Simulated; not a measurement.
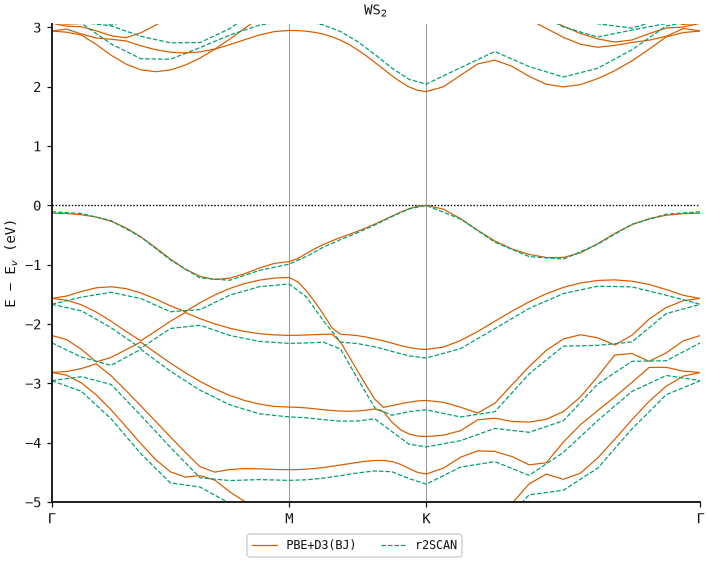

Band structures of WS$_{2}$ (slab), 3 atoms in the cell, by two methods on the same cell. Each is counted from its own valence-band top.

What changes from one method to the other?

Answer. PBE+D3(BJ) gives a gap of 1.92 eV along the path and r2SCAN gives a gap of 2.04 eV along the path.

Settings. PBE+D3(BJ): DFT PBE+D3(BJ), scalar-relativistic, plane waves, PAW, no spin polarisation, 12×12×1 k mesh, 420 eV cutoff. r2SCAN: DFT r2SCAN, scalar-relativistic, plane waves, PAW, no spin polarisation, 12×12×1 k mesh, 500 eV cutoff.

Spin-orbit coupling is left out, which matters for W.

Timing: of two timed runs behind this (inputs of 3 atoms), the shorter needed 30 s of wall time and the longer 58 s, on one thread of Arm Neoverse V2. The hosts were shared, and the program was a development build.
